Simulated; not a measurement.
# Geometry relaxation of VN (part 1 of 2)

VN (slab, 6 atoms in the cell), computed with DFT PBEsol, scalar-relativistic, plane waves, PAW, no spin polarisation.

The structure derives from a Materials Project entry. The input holds or restrains some coordinates. It belongs to a series of runs on one base structure; here: clean slab, lower half held. Figures and captions count atoms from 1; the log counts them from 0 in places.

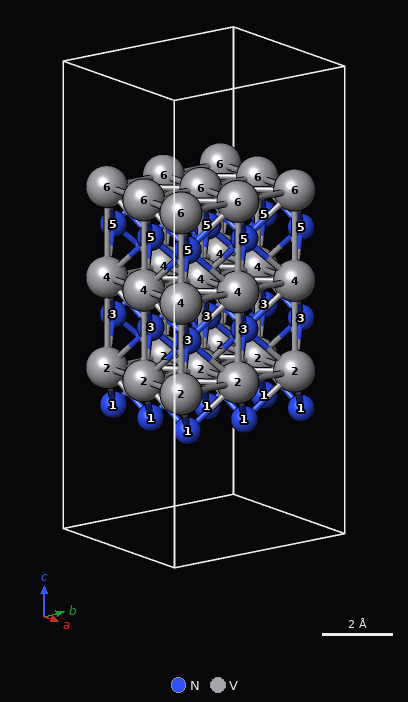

*The structure as given in the input (ball-and-stick view of the 3 × 3 repeat of the cell, with the vacuum cut short, seen slightly off an axis; atoms are numbered from 1 in the order of the input). An atom can appear more than once, as a periodic image.*

Near neighbours in the periodic cell (some may lie outside the picture): N has 3 V at 2.04 Å; V has 6 N at 2.04 Å and 7 V at 2.62 to 2.71 Å; N has 6 V at 2.04 Å; V has 6 N at 2.04 Å and 8 V at 2.62 to 2.71 Å; V has 3 N at 2.04 Å and 7 V at 2.62 to 2.71 Å.

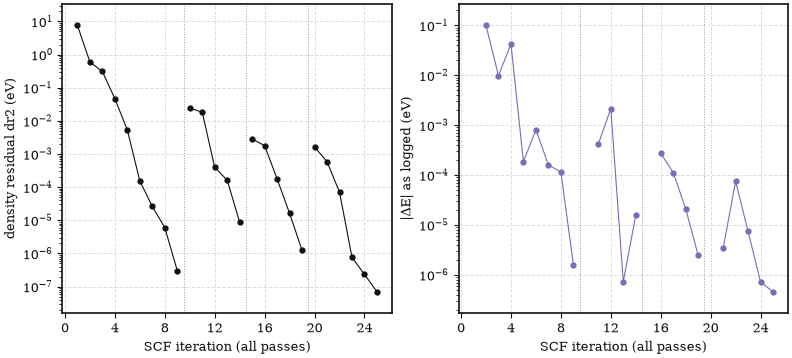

*Convergence of the self-consistent field: density residual dr2 and size of the energy change against the SCF iteration. The dotted lines part the SCF passes of the relaxation: geometry steps, rejected trials and re-solves on a re-selected basis.*

The passes take 9, 5, 5 and 6 iterations.

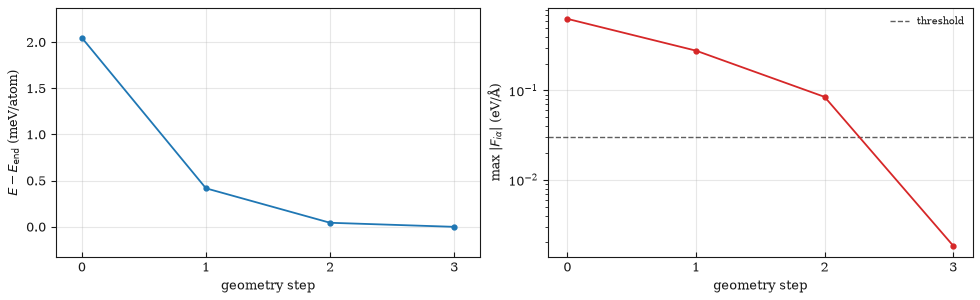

*Progress of the restrained relaxation, step by step (the first geometry is step 0 here and step 1 in the log).*

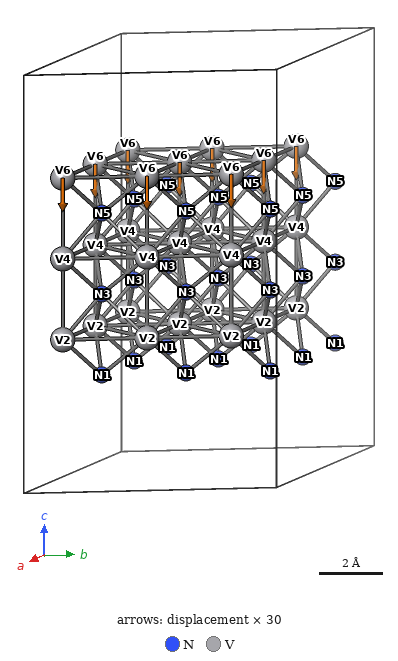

*The starting structure with the displacements as orange arrows, magnified 30 times (ball-and-stick view of the 3 × 3 repeat of the cell, with the vacuum cut short, seen slightly off an axis).*

After 3 geometry steps the energy has fallen by 2.0 meV per atom. The largest force component left free by the constraints goes from 0.63 to 0.0018 eV/Å. The atom that moves furthest is V6 (0.037 Å). Largest moves by element: V 0.037 Å, N 0.003 Å. The lattice vectors keep their values. Distances before and after: V4–V6 2.621 → 2.590 Å, N5–V6 2.041 → 2.015 Å, V2–V4 2.621 → 2.615 Å, V4–N5 2.041 → 2.047 Å. (Atoms are counted from 1 in the order of the input.)

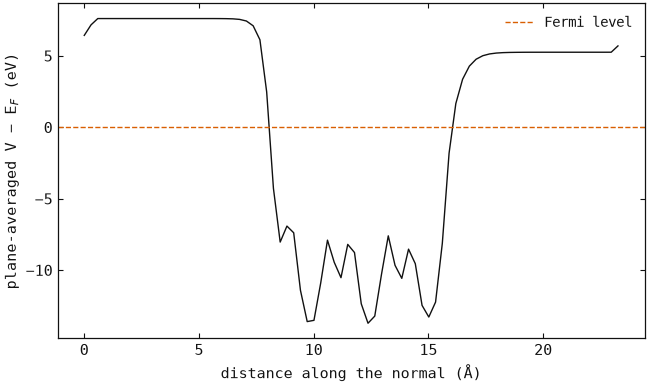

*Plane average of the electrostatic potential energy of an electron across the cell, from the Fermi level.*

The vacuum level lies 5.25 eV above the Fermi level on the upper side and 7.60 eV on the lower.

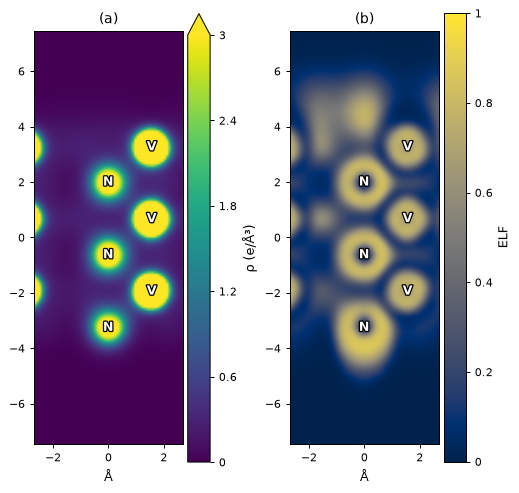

*(a) valence electron density; (b) ELF on the (110) plane of the calculation cell, a cut from vacuum to vacuum.*

Atoms in the plane: N and V. V–N (2.02 Å): the density is about 0.66 e/Å³ at the midpoint; the ELF is about 0.25 at the midpoint (no shared pair; the contact is polar). V–V (2.59 Å): the density is about 0.32 e/Å³ at the midpoint; the ELF is about 0.25 at the midpoint (no localised pair between them). The density dies away to nearly zero in the vacuum. The strong features right at V lie inside the PAW spheres (semicore, d or f shells) and say nothing about bonding. The plotted fields are those of the smooth pseudo-waves, so they aren't physical inside the PAW spheres.

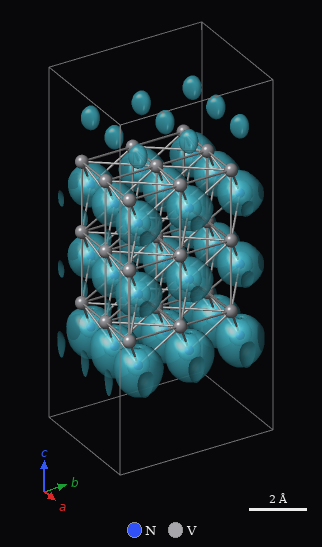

*Isosurface of the electron localisation function at 0.7 (cyan), seen slightly off an axis. Core shells and regions of very low density are left out. Sticks mark near contacts.*

Profiles from the grid: V–N (2.02 Å): the ELF is about 0.25 at the midpoint (no shared pair; the contact is polar). V–V (2.59 Å): the ELF is about 0.25 at the midpoint; no localised pair between them.

The input that produced these results follows, with the program's output.

Input file
```yaml
crystal:
  lattice:
    - [2.7103489753, 0.0, 0.0]
    - [-1.3551744876, 2.3472310657, 0.0]
    - [0.0, 0.0, 23.5534074024]
  atoms:
    - { symbol: "N", position: [0.3333333333, 0.6666666667, 0.3608819673] }
    - { symbol: V, position: [0.6666666667, 0.3333333333, 0.4165291804] }
    - { symbol: "N", position: [0.3333333333, 0.6666666667, 0.4721763935] }
    - { symbol: V, position: [0.6666666667, 0.3333333333, 0.5278236065] }
    - { symbol: "N", position: [0.3333333333, 0.6666666667, 0.5834708196] }
    - { symbol: V, position: [0.6666666667, 0.3333333333, 0.6391180327] }
basis:
  ecutwfc: 420
kpoints:
  mp_grid: { grid: [12, 12, 1] }
hamiltonian:
  xc: pbesol
scf:
  occupations: { method: gaussian, width: 0.1 }
output:
  forces: true
  eigenvalues: true
  write_density: true
  write_potential: true
  elf: true
  volumetric_format: npy
relax:
  adjacent_minimum: "off"
  f_tol: 0.03
  max_steps: 70
  constraints: [{ sites: [0, 1, 2] }]
efield:
  axis: 3
  dipole_correction: true
  ramp_width: 0.04
```

Launch command:
```bash
dft run input.yaml --threads 1 --pin off --max-ram 2560MiB --backend cpu --events-out ev --progress --plain --runs-dir out
```

What the program printed
```
Engine: dft, aarch64-unknown-linux-gnu
Pseudopotentials: kind: paw
Pseudopotential: N, paw, valence charge 5, recommended cutoff 420 eV (normal), N.paw
Pseudopotential: V, paw, valence charge 13, recommended cutoff 420 eV (normal), V.paw
Functional definition: PBEsol
  exchange = pbesol_x
  correlation = pbesol_c
Crystal: 6 atoms, lattice volume = 149.842 Å³
Basis set: ecut = 420 eV, 2977 PW (Γ), exchange–correlation on 40×40×320 points (8 copies of the dense FFT grid, shifted against one another)
Bands: 33, of which v1, the nominal top of the filled ones, is band 27 counted from 1 (26 counted from 0)
Symmetry: 6 space group operations
Space group: P3m1 (ITA 156), of the structure as read, at distance tolerance 5.3e-5 Å
k-points: 19 of 144 (time reversal used)
Non-local potential: N, projectors of the file, l = 0: 2, l = 1: 2, l = 2: 1
Non-local potential: V, projectors of the file, l = 0: 3, l = 1: 2, l = 2: 3, l = 3: 1
PAW form: soft (Blöchl's): semilocal exchange-correlation on the pseudo side does not see the compensation charge
PAW frozen core: N, regenerated for the run's functional, and the local potential with it (the file was generated under x = pbe(κ = 0.804, μ = 0.2195149727645171), c = pbe(β = 0.06672455060314922))
PAW frozen core: V, regenerated for the run's functional, and the local potential with it (the file was generated under x = pbe(κ = 0.804, μ = 0.2195149727645171), c = pbe(β = 0.06672455060314922))
PAW one-centre angular grid: N, 110 points (default); XC on 64 Gauss nodes
PAW one-centre angular grid: V, 590 points (default); XC on 64 Gauss nodes
Initial density: superposition of atomic densities (neutral atoms: chi_scale 0, normalization atom), corrected by the library's trained network
Initial wavefunctions: pseudopotential atomic-orbital guess
Functional: x = pbesol(κ = 0.804, μ = 0.12345679012345678), c = pbesol(β = 0.046)
SCF iter   1: F=—  HF=-9794.564248 eV  |F-HF|=—  |Δ(HF+E_count)|=         —  Δρ=2.79e-2  dr2=7.56e0  ethr=1.77e-3  p=0.117 e·Å  D=1.41e-1 V/Å  ΔV_dip=-3.32 eV  dr2_dipole=1.78e0  V_vac-E_F(+/−)=4.67/8.00 eV  ⟨swp⟩=7.9  Hψ=3333  notcnv=0
efield: sawtooth ramp at fractional position 0.9800 (placed from the atoms, in the widest stretch of the axis that holds none; the zero of the levels goes with the place), width 0.0400; the density the first Hamiltonian is built on has a dipole p = 0.117 e·Å; the dipole correction subtracts the counter field D = 1.41e-1 V/Å, which shifts the + side's vacuum level by -3.32 eV against the − side's; the planar-averaged density in the ramp window peaks in size at 7.0e-5 e/Å³
preconditioner: auto → LDOS  [metal: Δε(μ)=0.051 eV  Ē_g=7.085 eV  σ=0.100 eV  W_gap=0.28  n_scr=16 (ndim 8)  ℏωp=16.6 eV  f_vac=0.586  D(μ)=6.16/eV (n_scr^D=38)  β→1.0]
SCF iter   2: F=—  HF=-9794.464412 eV  |F-HF|=—  |Δ(HF+E_count)|=   9.98e-2  Δρ=1.47e-2  dr2=5.96e-1  ethr=1.77e-3  p=0.096 e·Å  D=1.16e-1 V/Å  ΔV_dip=-2.74 eV  dr2_dipole=1.54e-1  V_vac-E_F(+/−)=5.02/7.75 eV  ⟨swp⟩=2.1  Hψ=1158  notcnv=0  defer=21
SCF iter   3: F=—  HF=-9794.454619 eV  |F-HF|=—  |Δ(HF+E_count)|=   9.79e-3  Δρ=1.29e-2  dr2=3.08e-1  ethr=1.10e-3  p=0.090 e·Å  D=1.08e-1 V/Å  ΔV_dip=-2.55 eV  dr2_dipole=1.97e-2  V_vac-E_F(+/−)=5.12/7.67 eV  ⟨swp⟩=2.9  Hψ=1001  notcnv=0  defer=21
SCF iter   4: F=—  HF=-9794.412394 eV  |F-HF|=—  |Δ(HF+E_count)|=   4.22e-2  Δρ=3.86e-3  dr2=4.66e-2  ethr=5.71e-4  p=0.089 e·Å  D=1.07e-1 V/Å  ΔV_dip=-2.53 eV  dr2_dipole=8.61e-3  V_vac-E_F(+/−)=5.14/7.67 eV  ⟨swp⟩=2.9  Hψ=1196  notcnv=0  defer=21
SCF iter   5: F=—  HF=-9794.412579 eV  |F-HF|=—  |Δ(HF+E_count)|=   1.85e-4  Δρ=1.39e-3  dr2=5.31e-3  ethr=8.63e-5  p=0.085 e·Å  D=1.03e-1 V/Å  ΔV_dip=-2.42 eV  dr2_dipole=3.13e-4  V_vac-E_F(+/−)=5.20/7.62 eV  ⟨swp⟩=2.1  Hψ=743  notcnv=0  defer=21
SCF iter   6: F=—  HF=-9794.413392 eV  |F-HF|=—  |Δ(HF+E_count)|=   8.13e-4  Δρ=3.17e-4  dr2=1.54e-4  ethr=9.83e-6  p=0.083 e·Å  D=1.00e-1 V/Å  ΔV_dip=-2.36 eV  dr2_dipole=1.40e-5  V_vac-E_F(+/−)=5.23/7.59 eV  ⟨swp⟩=2.2  Hψ=841  notcnv=0  defer=21
SCF iter   7: F=—  HF=-9794.413551 eV  |F-HF|=—  |Δ(HF+E_count)|=   1.59e-4  Δρ=1.37e-4  dr2=2.61e-5  ethr=2.85e-7  p=0.083 e·Å  D=1.00e-1 V/Å  ΔV_dip=-2.37 eV  dr2_dipole=6.12e-6  V_vac-E_F(+/−)=5.23/7.59 eV  ⟨swp⟩=2.9  Hψ=1213  notcnv=0  defer=21
SCF iter   8: F=—  HF=-9794.413666 eV  |F-HF|=—  |Δ(HF+E_count)|=   1.15e-4  Δρ=5.57e-5  dr2=5.99e-6  ethr=4.17e-8  p=0.083 e·Å  D=1.01e-1 V/Å  ΔV_dip=-2.37 eV  dr2_dipole=5.68e-7  V_vac-E_F(+/−)=5.22/7.60 eV  ⟨swp⟩=21.5  Hψ=7182  notcnv=0
SCF iter   9: F=-9794.413669 eV  HF=-9794.413668 eV  |F-HF|=6.88e-7  |Δ(HF+E_count)|=   1.60e-6  Δρ=1.83e-5  dr2=3.06e-7  ethr=1.11e-8  p=0.083 e·Å  D=1.01e-1 V/Å  ΔV_dip=-2.37 eV  dr2_dipole=8.20e-11  V_vac-E_F(+/−)=5.22/7.60 eV  ⟨swp⟩=12.8  Hψ=5856  notcnv=0
SCF 1 converged in 9 iterations: F = -9794.413669 eV  dr2 = 3.06e-7
  greatest PAW one-centre occupation: 1.000 electrons in one spin orbital (limit 2), on the V atom at site 1 (counted from 0), in its partial waves of l = 0
relax step   1: F+E_penalty+E_count = -9794.41366865 eV  Δ(F+E_penalty+E_count) = +0.000e0 eV  max|allowed force component| = 6.318e-1 eV/Å  Δτ_max = 0.0000 Å  (9 SCF iters, dr2 threshold 2.25e-5 eV, accepted)
Initial density: handed on by an earlier stage of this run
Initial wavefunctions: those handed on with the density
iter 1 solved again at ethr=6.15e-5 eV; its pass at ethr=3.10e-3 eV (dr2=3.32e-2 eV) is discarded
SCF iter   1: F=—  HF=-9794.425200 eV  |F-HF|=—  |Δ(HF+E_count)|=         —  Δρ=1.84e-3  dr2=2.44e-2  ethr=6.15e-5  p=0.083 e·Å  D=1.01e-1 V/Å  ΔV_dip=-2.37 eV  dr2_dipole=5.67e-3  V_vac-E_F(+/−)=5.22/7.59 eV  ⟨swp⟩=1.9  Hψ=1937  notcnv=0  defer=18
efield: sawtooth ramp at fractional position 0.9800 (handed on by an earlier solve), width 0.0400; the density the first Hamiltonian is built on has a dipole p = 0.083 e·Å; the dipole correction subtracts the counter field D = 1.01e-1 V/Å, which shifts the + side's vacuum level by -2.37 eV against the − side's; the planar-averaged density in the ramp window peaks in size at 6.4e-7 e/Å³
preconditioner: auto → LDOS  [metal: Δε(μ)=0.044 eV  Ē_g=7.141 eV  σ=0.100 eV  W_gap=0.24  n_scr=16 (ndim 8)  ℏωp=16.6 eV  f_vac=0.586  D(μ)=5.42/eV (n_scr^D=18)  β→1.0]
SCF iter   2: F=—  HF=-9794.425615 eV  |F-HF|=—  |Δ(HF+E_count)|=   4.15e-4  Δρ=2.30e-3  dr2=1.82e-2  ethr=4.51e-5  p=0.084 e·Å  D=1.02e-1 V/Å  ΔV_dip=-2.40 eV  dr2_dipole=6.10e-4  V_vac-E_F(+/−)=5.20/7.60 eV  ⟨swp⟩=2.3  Hψ=939  notcnv=0  defer=18
SCF iter   3: F=—  HF=-9794.423462 eV  |F-HF|=—  |Δ(HF+E_count)|=   2.15e-3  Δρ=3.97e-4  dr2=3.95e-4  ethr=3.36e-5  p=0.084 e·Å  D=1.01e-1 V/Å  ΔV_dip=-2.39 eV  dr2_dipole=5.53e-5  V_vac-E_F(+/−)=5.21/7.60 eV  ⟨swp⟩=2.2  Hψ=884  notcnv=0  defer=18
SCF iter   4: F=—  HF=-9794.423462 eV  |F-HF|=—  |Δ(HF+E_count)|=   7.32e-7  Δρ=3.09e-4  dr2=1.63e-4  ethr=7.32e-7  p=0.084 e·Å  D=1.01e-1 V/Å  ΔV_dip=-2.38 eV  dr2_dipole=4.42e-6  V_vac-E_F(+/−)=5.22/7.60 eV  ⟨swp⟩=3.1  Hψ=1183  notcnv=0  defer=18
SCF iter   5: F=-9794.423452 eV  HF=-9794.423446 eV  |F-HF|=6.26e-6  |Δ(HF+E_count)|=   1.55e-5  Δρ=8.02e-5  dr2=8.79e-6  ethr=4.62e-8  p=0.083 e·Å  D=1.01e-1 V/Å  ΔV_dip=-2.37 eV  dr2_dipole=3.90e-7  V_vac-E_F(+/−)=5.23/7.60 eV  ⟨swp⟩=20.0  Hψ=7148  notcnv=0
SCF 2 converged in 5 iterations: F = -9794.423452 eV  dr2 = 8.79e-6
relax step   2: F+E_penalty+E_count = -9794.42345234 eV  Δ(F+E_penalty+E_count) = -9.784e-3 eV  max|allowed force component| = 2.787e-1 eV/Å  Δτ_max = 0.0291 Å  (5 SCF iters, dr2 threshold 2.49e-5 eV, accepted)
```

Time and hardware: a run of the PBEsol relaxation behind this (6 atoms in its input) took 2.4 min of wall time on one thread of Intel Xeon at 2.5 GHz (Skylake/Cascade Lake), with a peak memory of 0.42 GiB. The host was shared, so the time is rough. The program was a development build.
